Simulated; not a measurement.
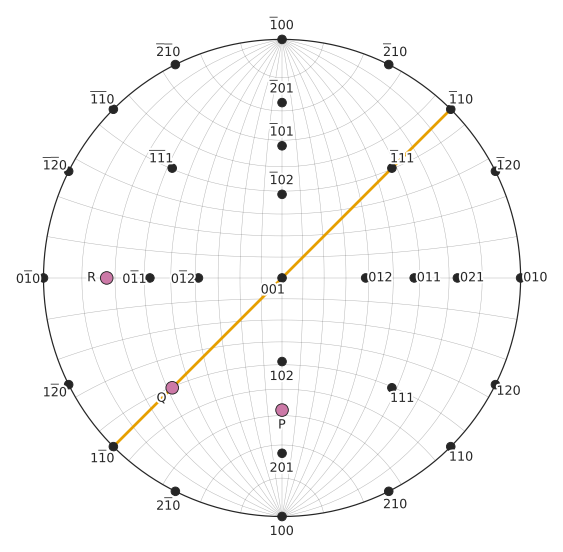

Crystal: SmSiRu, a calculation's input that goes back to an entry of the Crystallography Open Database (an earlier step may have relaxed or displaced it). Stereographic projection of plane normals (upper hemisphere) centred on (0 0 1). Geometry calculated from the standardised cell; symmetry tolerance 0.002 Å.

a = 4.183 Å, b = 4.183 Å, c = 6.686 Å, α = 90.00°, β = 90.00°, γ = 90.00°.

Q: Index the poles marked P, Q, R.

A: P is (1 0 1), 58.0° from the centre; Q is (1 −1 1), 66.1° from the centre; R is (0 −2 1), 72.6° from the centre.

Q: Which zone does the coloured great circle trace?

A: The zone [1 1 0]: its poles satisfy h + k = 0.

Q: What is the angle between the normals of (0 −2 1) and (−1 0 0), and what are their d_hkl = 1/|g|?

A: 90.0°; d = 1.996 Å and 4.183 Å.

Timing: the calculation behind this (6 atoms in its input) was stopped at its time limit after 40 min of wall time on 2 threads (processor not recorded). The program was a development build.
